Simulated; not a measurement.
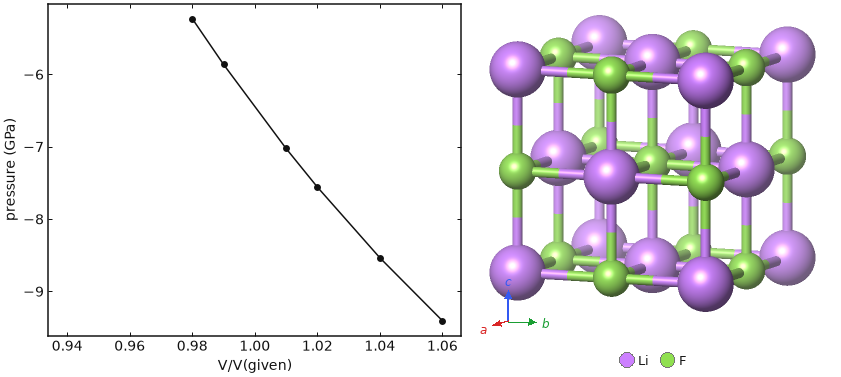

The figure shows the pressure against V/V(given) for LiF, space group Fm-3m (No. 225). The conventional cell is drawn beside the plot.

Structure:
```
Li F
1.0
     0.00000    2.01400    2.01400
     2.01400    0.00000    2.01400
     2.01400    2.01400    0.00000
Li F
1 1
Cartesian
  0.0000 0.0000 0.0000
  2.0140 2.0140 2.0140
```

Calculation: periodic Kohn-Sham DFT of a crystal at fixed atoms, scaled to the stated factor times the given cell; pressure positive in compression. Level: LDA.

method frozen-core PAW; relativity scalar; k mesh 10×10×10; occupations Fermi–Dirac; smearing width 0.03 eV; wave cutoff 420 eV; PAW set soft_2.

V(given) is 8.17 Å³/atom.

The points at V/V(given) 0.94 and 0.96 are left out of the plot. What values does the calculation give there?

| V/V(given) | pressure (GPa) |
| --- | --- |
| 0.94 | −2.307 |
| 0.96 | −3.853 |

Caveats: PAW files made with PBE; the volumes run don't bracket the minimum of the energy, so any equilibrium value is extrapolated.

Run times: 8 timed runs behind this (inputs of 2 atoms) took 1 to 1.5 s of wall time each (median 1.2 s), on one thread of Arm Neoverse V1 or Arm Neoverse V2. The hosts were shared, so the times are rough. The program was a development build.
